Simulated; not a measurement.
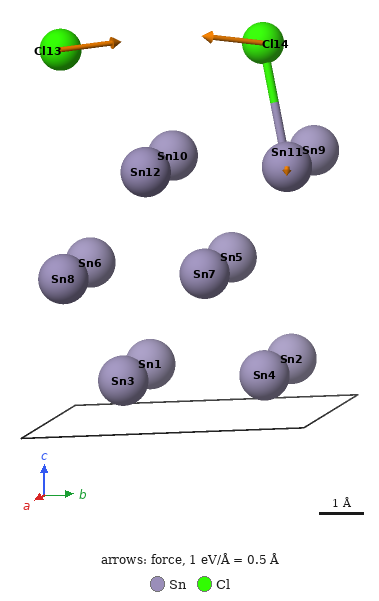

Starting geometry of a slab of composition Sn₆Cl (cut from the I4/mmm phase) with the computed forces as orange arrows. A ball-and-stick model of the cell of the calculation, outlined in the plane, without the vacuum, seen slightly off an axis.

Case: 1 Cl2 a cell, flat, over a hollow Sn-Sn-Sn site. The slab is the (1 0 1) face of Sn with Cl2 on it. 4 atoms are held fixed.

Method: DFT PBE+D3(BJ), scalar-relativistic, plane waves, PAW.

Input file:
```yaml
crystal:
  lattice:
    - [6.5132825556, 0.0, 0.0]
    - [-3.2566412778, 6.0107644543, 0.0]
    - [0.0, 0.0, 23.4744561057]
  atoms:
    - { symbol: Sn, position: [0.14677444, 0.2935488799, 0.3407959683] }
    - { symbol: Sn, position: [0.14677444, 0.7935488799, 0.3407959683] }
    - { symbol: Sn, position: [0.6467744399, 0.2935488799, 0.3407959683] }
    - { symbol: Sn, position: [0.6467744399, 0.7935488799, 0.3407959683] }
    - { symbol: Sn, position: [0.3060446926, 0.6120893852, 0.4485545351] }
    - { symbol: Sn, position: [0.3060446926, 0.1120893852, 0.4485545351] }
    - { symbol: Sn, position: [0.8060446926, 0.6120893852, 0.4485545351] }
    - { symbol: Sn, position: [0.8060446926, 0.1120893852, 0.4485545351] }
    - { symbol: Sn, position: [0.467179287, 0.9343585741, 0.556425016] }
    - { symbol: Sn, position: [0.467179287, 0.4343585741, 0.556425016] }
    - { symbol: Sn, position: [0.967179287, 0.9343585741, 0.556425016] }
    - { symbol: Sn, position: [0.967179287, 0.4343585741, 0.556425016] }
    - { symbol: Cl, position: [0.8005126204, 0.1010252408, 0.6757036049] }
    - { symbol: Cl, position: [0.8304376178, -0.1765969484, 0.6757036049] }
basis:
  ecutwfc: 420
kpoints:
  mp_grid: { grid: [3, 3, 1] }
hamiltonian:
  xc: pbe
  dispersion: d3bj
scf:
  occupations: { method: gaussian, width: 0.1 }
output:
  forces: true
  eigenvalues: true
relax:
  adjacent_minimum: "off"
  f_tol: 0.04
  max_steps: 100
  constraints: [{ sites: [0, 1, 2, 3] }]
efield:
  axis: 3
  dipole_correction: true
  ramp_width: 0.04
```

Launched with:
```bash
dft run input.yaml --threads 4 --pin off --max-ram 10240MiB --backend cpu --events-out ev --progress --plain --runs-dir out
```

Is this structure relaxed? If not, where do the atoms go?

It isn't relaxed: the largest force vector, on Cl atoms, is 3.06 eV/Å. The final displacements follow the starting forces only in part (cosine between the two patterns 0.33). The largest move is that of Cl14, 1.38 Å within the plane. By element the largest moves are Cl 1.38 Å, Sn 0.88 Å. The cell doesn't change. Some distances before and after: Cl13–Cl14 1.998 → 3.619 Å, Sn10–Cl14 3.810 → 2.807 Å, Sn11–Cl13 3.390 → 2.613 Å, Sn12–Cl13 3.443 → 2.841 Å. New bonds form, among them: Sn10–Cl14 (3.81 → 2.81 Å), Sn12–Cl13 (3.44 → 2.84 Å). Bonds break, among them: Cl13–Cl14 (2.00 → 3.62 Å). After 15 accepted moves (16 points after the start) the energy has fallen by 3.008 eV per cell of the calculation. The largest force component goes from 2.6 to 0.035 eV/Å. The line search rejected the trial step at point 15 of the run, counted from 0. The run may lie on a higher electronic state than the lowest, so the end point isn't shown to be the ground-state structure.

Limits of the set-up: the periodic images lie only 6.5 Å apart, so the values are limited by the cell's size.

Cost: the PBE+D3(BJ) relaxation behind this (14 atoms in its input) took 5.3 min (wall time) on 4 threads of Arm Neoverse V2, with a peak memory of 2.2 GiB. The host was shared with other jobs. The program was a development build.
